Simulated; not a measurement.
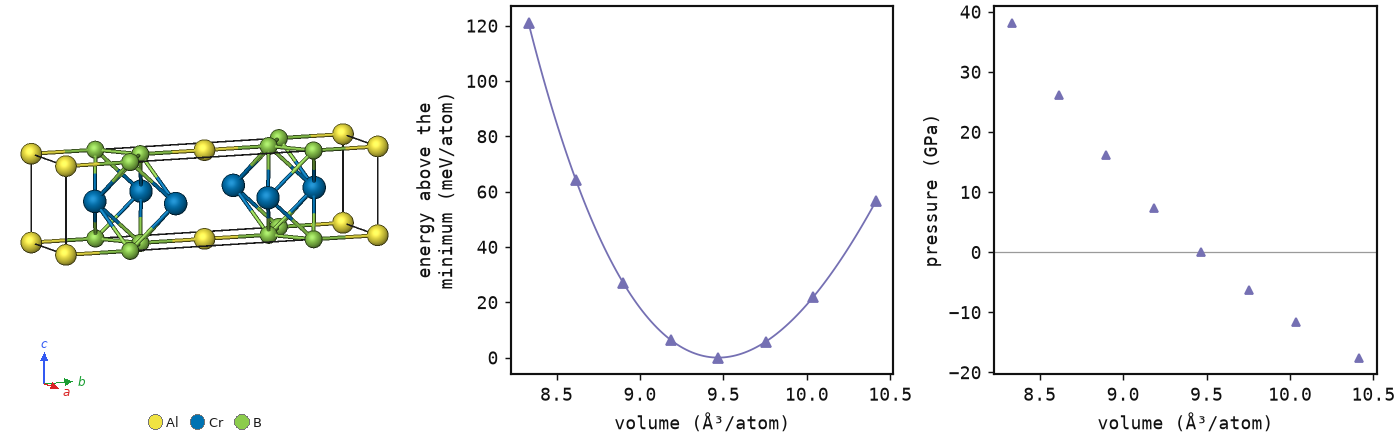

The picture above shows the energy above the minimum and pressure against volume for AlCr₂B₂, space group Cmmm (No. 65). The conventional cell is drawn beside the plot.

Cell as given: a = 5.714 Å, b = 5.714 Å, c = 2.932 Å, α = 90.00°, β = 90.00°, γ = 150.37°; 5 atoms.

How it was computed, with an electronic-structure code: third-order Birch-Murnaghan fit to density functional energies at scaled volumes of the given relaxed cell, shape and atoms relaxed at each volume (as far as symmetry leaves them free); energies count from the fitted minimum; plane waves with PAW datasets, Γ-centred k mesh. Level: PBE, no spin polarisation.

```tsv
setting	value
wave cutoff	420 eV
k mesh	12×12×12
occupations	Gaussian
smearing width	0.1 eV
```

How stiff is the solid, and where is its volume at rest?

A third-order Birch–Murnaghan fit gives V0 = 9.47 Å³/atom, B0 = 227 GPa and B′ = 4.3.

Read off the course of the pressure.

It falls from 38.09 GPa at volume 8.332 Å³/atom to −17.55 GPa at 10.415 Å³/atom, and changes sign near 9.47 Å³/atom.

Keep in mind: no spin polarisation, a magnetic state may lie lower.

The computed values:

| volume (Å³/atom) | energy above the minimum (meV/atom) | pressure (GPa) |
| --- | --- | --- |
| 8.332 | 120.9 | 38.09 |
| 8.616 | 64.2 | 26.22 |
| 8.900 | 26.9 | 16.08 |
| 9.184 | 6.3 | 7.41 |
| 9.468 | 0.0 | 0.02 |
| 9.753 | 5.7 | −6.29 |
| 10.037 | 21.8 | −11.65 |
| 10.415 | 56.7 | −17.55 |

Wall time of the runs with 5 atoms in the input, where recorded: PBE fixed-volume relaxation (7 runs), 50 to 73 s each; PBE cell relaxation, 80 s. They ran on one thread of Intel Xeon 6975P-C (Granite Rapids). Launch command: `dft run input.yaml --threads 1 --pin off --max-ram 2560MiB --backend cpu --events-out ev --progress --plain --runs-dir out`. This isn't a like-for-like benchmark. The hosts were shared with other jobs. The program was a development build.
